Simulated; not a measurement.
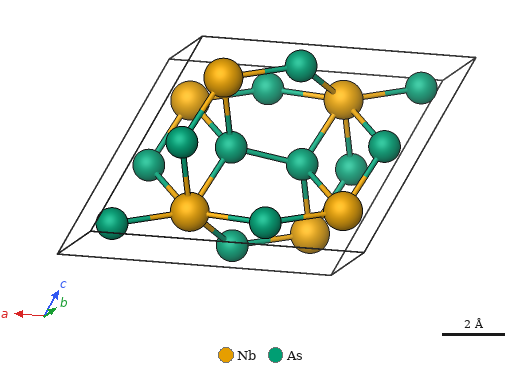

The starting point is a crystal of NbAs₂ (set up in C2/m). A ball-and-stick model of the conventional cell (2 times the calculation's cell), seen from a free direction. Lengths and directions refer to the drawn axes.

Level of theory: DFT PBEsol, scalar-relativistic, plane waves, PAW. (plane-wave cutoff 420 eV; occupations gaussian; smearing width 0.1 eV; no spin polarisation) The k-mesh is chosen for each cell (12×12×6, 10×10×6).

The variant: Every arsenic atom is replaced by antimony, which gives NbSb2. Cell and atoms are relaxed again (to zero pressure within 0.1 GPa, forces under 0.01 eV/Å).

Input file:
```yaml
crystal:
  lattice:
    - [5.1166265748, -1.8050675329, 0.0083571611]
    - [5.1166265748, 1.8050675329, 0.0083571611]
    - [-4.1725852279, 0.0, 7.192122269]
  atoms:
    - { symbol: Nb, position: [0.1517619741, 0.1517619741, 0.1903195125] }
    - { symbol: Nb, position: [0.8482380259, 0.8482380259, 0.8096804875] }
    - { symbol: Sb, position: [0.4047323418, 0.4047323418, 0.1123785279] }
    - { symbol: Sb, position: [0.5952676582, 0.5952676582, 0.8876214721] }
    - { symbol: Sb, position: [0.8516857419, 0.8516857419, 0.4647248451] }
    - { symbol: Sb, position: [0.1483142581, 0.1483142581, 0.5352751549] }
basis:
  ecutwfc: 420
kpoints:
  mp_grid: { grid: [10, 10, 6] }
hamiltonian:
  xc: pbesol
scf:
  occupations: { method: gaussian, width: 0.1 }
output:
  forces: true
  stress: true
  eigenvalues: true
relax:
  adjacent_minimum: "off"
  f_tol: 0.01
  max_steps: 60
  cell: { stress_tol: 0.1 }
```

Command:
```bash
dft run input.yaml --threads 1 --pin off --max-ram 2560MiB --backend cpu --events-out ev --progress --plain --runs-dir out
```

Question: What is the effect?

Answer: The volume per atom goes from 17.71 to 22.17 Å³. Cell: a 9.333 → 10.228 Å (+9.6 %), b 3.361 → 3.615 Å (+7.6 %), c 7.773 → 8.310 Å (+6.9 %), β 119.4° → 120.0°. Volume +25.2 %. The space group stays C2/m (No. 12). It is metallic before and after.

Drawn alike, the variant:

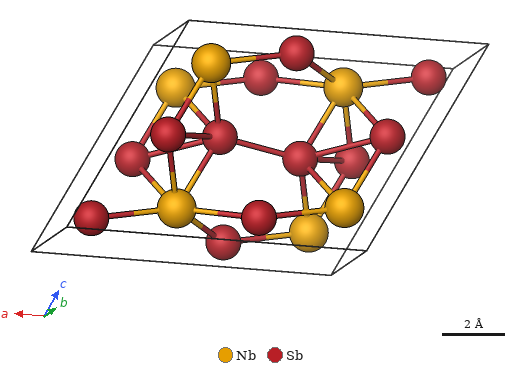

One of the runs behind this, the PBEsol cell relaxation (6 atoms in its input), took 4.4 min of wall time on one thread of Arm Neoverse V1, with a peak memory of 1 GiB. The host was shared, so the time is rough. The program was a development build.
